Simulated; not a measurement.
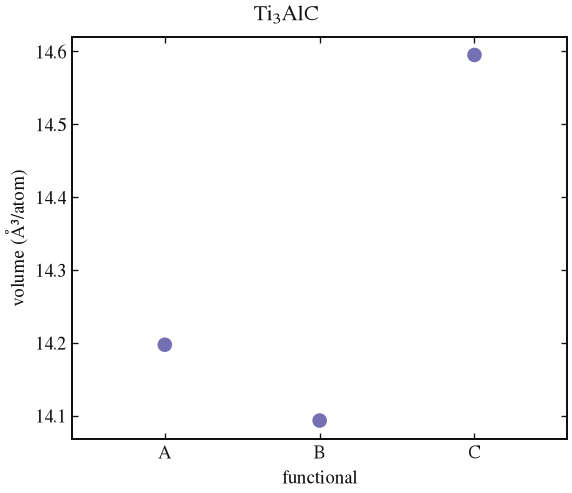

The plot gives the computed volume by functional for Ti₃AlC, space group Pm-3m (No. 221). The labels are replaced by letters. In alphabetical order the cases are: PBE; PBE+D3(BJ); PBEsol.

Structure:
```yaml
crystal:
  lattice:
    - [4.16994, 0.00000, 0.00000]
    - [0.00000, 4.16994, 0.00000]
    - [0.00000, 0.00000, 4.16994]
  atoms:
    - { symbol: Ti, position: [0.50000, 0.50000, 0.00000] }
    - { symbol: Ti, position: [0.50000, 0.00000, 0.50000] }
    - { symbol: Ti, position: [0.00000, 0.50000, 0.50000] }
    - { symbol: Al, position: [0.00000, 0.00000, 0.00000] }
    - { symbol: C, position: [0.50000, 0.50000, 0.50000] }
```

Computed with an electronic-structure code: volume and cell lengths of one structure relaxed by several density functionals; plane waves with PAW datasets, Γ-centred k mesh. All runs: no spin polarisation.

| setting | value |
| --- | --- |
| occupations | Gaussian |
| smearing width | 0.1 eV |

The space group named is that of the starting cell.

Question: Which letter stands for which functional?

Answer: A: PBEsol (14.2 Å³/atom); B: PBE+D3(BJ) (14.1 Å³/atom); C: PBE (14.6 Å³/atom).

Timing: 3 of the runs behind this (inputs of 5 atoms) took 11 to 13 s of wall time each, on 1 to 2 threads of Intel Xeon 6975P-C (Granite Rapids) or Intel Xeon Platinum 8259CL (Skylake/Cascade Lake). The hosts were shared, so the times are rough. The program was a development build.
